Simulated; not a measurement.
System: NaNiO₂, space group C2/m (No. 12).

Structure:
```
CELL_PARAMETERS angstrom
2.66500 -1.43000 0.00000
2.66500 1.43000 0.00000
-1.95766 0.00000 5.23600
ATOMIC_POSITIONS crystal
Na 0.50000 0.50000 0.50000
Ni 0.00000 0.00000 0.00000
O 0.27800 0.27800 0.79500
O 0.72200 0.72200 0.20500
```

Method: several magnetic starts of one crystal ranked at fixed atoms, signs over the magnetic atoms (u up, d down), a propagation vector with a half doubling the cell with reversed moments; plane-wave DFT of a periodic cell. Level: PBE.

cell charge 0 e; exact exchange fraction 0; dispersion correction none; potentials PAW default; wave cutoff 420 eV; k mesh 16x16x8; occupation rule Gaussian; occupation width 0.1 eV.

The k mesh is that of the cell as given; doubled cells use half as many points along the doubled vectors; key: 1 = non-magnetic; 2 = ferromagnetic; 3 = parallel large; 4 = antiferromagnetic doubled q=(0 0 1/2); 5 = antiferromagnetic doubled q=(0 1/2 0); 6 = parallel small.

Describe the result: the energy above the lowest of each magnetic start.

Among these starts the lowest are no. 4, no. 2, no. 3 and no. 6, which are equal within what the calculation resolves; the next, no. 5, is 2.8 meV/atom higher.

| magnetic start | energy above the lowest (meV/atom) | largest site moment (μB) | final order |
| --- | --- | --- | --- |
| no. 1 | 51.8 | 0.000 | non-magnetic |
| no. 2 | 0.1 | 0.735 | ferromagnetic |
| no. 3 | 0.1 | 0.735 | ferromagnetic |
| no. 4 | 0.0 | 0.727 | antiferromagnetic |
| no. 5 | 2.8 | 0.718 | antiferromagnetic |
| no. 6 | 0.1 | 0.735 | ferromagnetic |

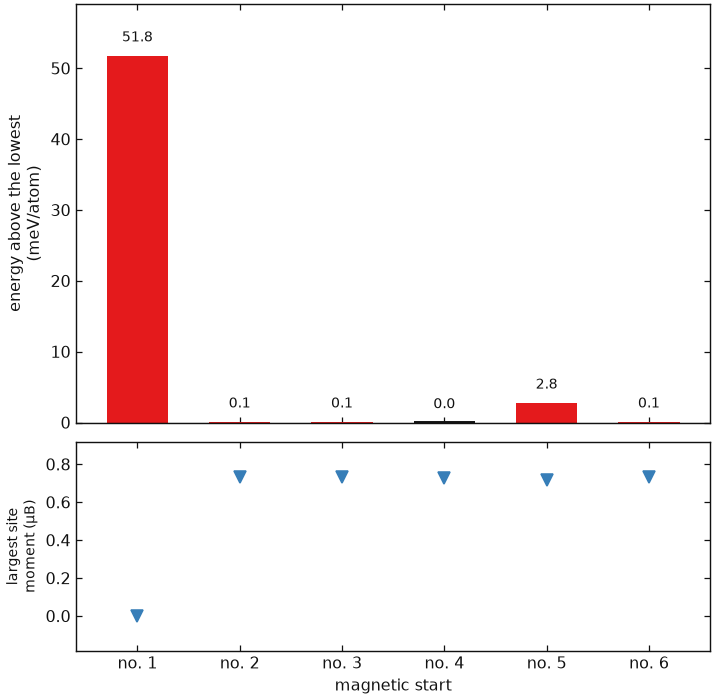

Timing: 6 timed runs behind this (PBE single point; inputs of 4 to 8 atoms) needed 19 s to 4.5 min of wall time each (median 93 s), on one thread of Intel Xeon at 2.8 GHz (Skylake/Cascade Lake). Launch command: `dft run input.yaml --threads 1 --pin off --max-ram 2560MiB --backend cpu --events-out ev --progress --plain --runs-dir out`. The hosts were shared with other jobs. The program was a development build.
